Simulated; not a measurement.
A periodic structure is given below.

```yaml
crystal:
  lattice:
    - [3.37944, 0.00000, 0.00000]
    - [-1.68972, 2.92668, 0.00000]
    - [0.00000, 0.00000, 15.24228]
  atoms:
    - { symbol: Se, position: [0.33333, 0.66667, 0.73811] }
    - { symbol: Se, position: [0.00000, 0.00000, 0.92856] }
    - { symbol: Se, position: [0.00000, 0.00000, 0.07144] }
    - { symbol: Se, position: [0.66667, 0.33333, 0.26189] }
    - { symbol: Se, position: [0.66667, 0.33333, 0.40477] }
    - { symbol: Se, position: [0.33333, 0.66667, 0.59523] }
```

> Interpret the file: composition, symmetry and coordination.

The element is selenium. The structure has R-3m (No. 166) symmetry and a rhombohedral (trigonal R) lattice. The cell holds six atoms. Each Se atom is coordinated by one Se at 2.18 Å. The bonds build separate Se2 groups.

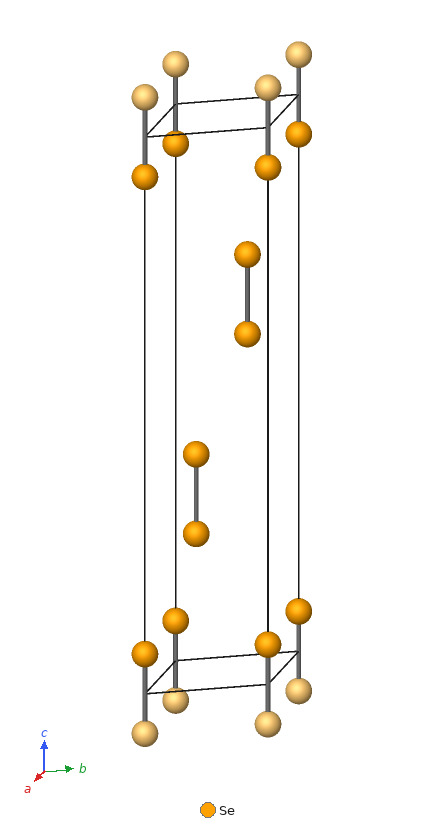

Structure drawing (ball-and-stick), viewed slightly off an axis. The frame is the conventional unit cell; atoms at its boundary are shown with their periodic copies. Every bond is drawn to its end, so some atoms lie outside the box, in fainter colours. Colours: selenium orange.

It goes back to a structure as deposited in the Crystallography Open Database, with elements exchanged, so it need not be a known form of the compound. Atoms and cell were optimised with DFT PBE+D3(BJ), scalar-relativistic, plane waves, PAW.

The PBE+D3(BJ) cell relaxation behind this (6 atoms in its input) took 2.5 min of wall time on one thread of Intel Xeon 6975P-C (Granite Rapids), with a peak memory of 1.6 GiB. The command was `dft run input.yaml --threads 1 --pin off --max-ram 2560MiB --backend cpu --events-out ev --progress --plain --runs-dir out`. The host was shared with other jobs. The program was a development build.
